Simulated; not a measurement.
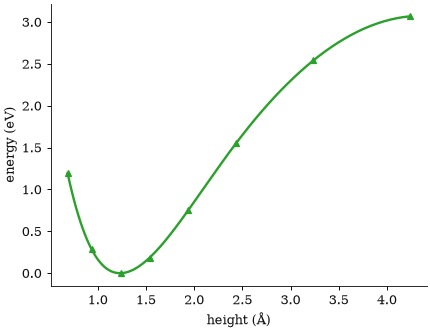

The picture above shows the energy against height for Cu lifted off a slab of content Mo₉.

Structure:
```
CELL_PARAMETERS angstrom
4.42550 0.00000 0.00000
-2.21280 3.83260 0.00000
0.00000 0.00000 26.22680
ATOMIC_POSITIONS crystal
Mo 0.66667 0.33333 0.32410
Mo 0.33333 0.66667 0.35854
Mo 0.00000 0.00000 0.39298
Mo 0.66667 0.33333 0.42743
Mo 0.33333 0.66667 0.46241
Mo 0.00000 0.00000 0.49650
Mo 0.66667 0.33333 0.53597
Mo 0.33333 0.66667 0.56251
Mo 0.00000 0.00000 0.59001
Cu 0.50000 0.25000 0.63717
```

Method: energy and normal force of an adatom against its height over the highest atom of the given rigid slab, above the lowest point of a coarse grid of places, energies count from that point, plane waves with PAW datasets, Γ-centred k mesh. Level: PBEsol, no spin polarisation.

wave cutoff 420 eV; k mesh 9×9×1; occupations Gaussian; smearing width 0.1 eV; boundary dipole corrected; adsorbate Cu.

From this curve and the settings, what does the calculation give for the force along normal at the same points?

The force along normal goes from 5.476 eV/Å at height 0.687 Å to −0.259 eV/Å at 4.237 Å, not monotonically, with a low of −1.610 eV/Å at 1.937 Å, and changes sign near 1.2 Å.

| height (Å) | force along normal (eV/Å) |
| --- | --- |
| 0.687 | 5.476 |
| 0.937 | 2.137 |
| 1.237 | −0.010 |
| 1.537 | −1.091 |
| 1.937 | −1.610 |
| 2.437 | −1.537 |
| 3.237 | −0.882 |
| 4.237 | −0.259 |

Caveats: without spin the lifted atom lies too high; xc potential rough in thin density.

Wall-clock times with 10 atoms in the input: PBEsol single point (7 runs), 53 to 63 s each; PBEsol relaxation, 6 min. They ran on 2 threads of Intel Xeon Platinum 8375C (Ice Lake). Launch command: `dft run input.yaml --threads 2 --pin off --max-ram 5120MiB --backend cpu --events-out ev --progress --plain --runs-dir out`. Each time covers all that its run computed. The hosts were shared, and the program was a development build.
